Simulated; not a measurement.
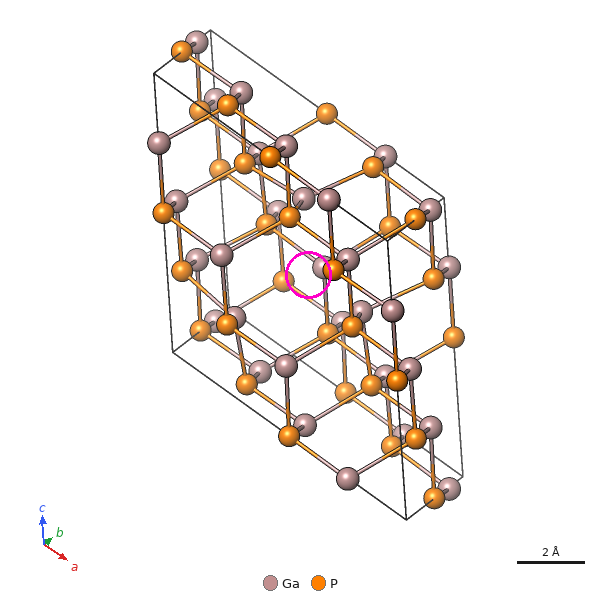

Ball-and-stick representation of a periodic structure, projected slightly off an axis. The frame is the supercell; atoms at its boundary are shown with their periodic copies. The host is GaP, in a cell of 32 sites, and the cell carries a charge of +1. A ring marks the defect's site.

### Which defect is modelled here, and what are its neighbours?

A phosphorus vacancy. Around the empty site lie two Ga at about 2.1 Å.

Electronic-structure method: DFT PBEsol, scalar-relativistic, plane waves, PAW. Parameters: a 420 eV plane-wave basis, the zone sampled with 2×2×2 points, Gaussian smearing of 0.02 eV, collinear spins.

### Is the defect spin-polarised?

No net moment in this solution.

The atoms were relaxed in the host's cell with DFT PBEsol, scalar-relativistic, plane waves, PAW.

Time and hardware: the PBEsol relaxation behind this (31 atoms in its input) took 6.8 min of wall time on 8 threads of Arm Neoverse V2, with a peak memory of 3.9 GiB. The machine was shared with other jobs. The program was a development build.
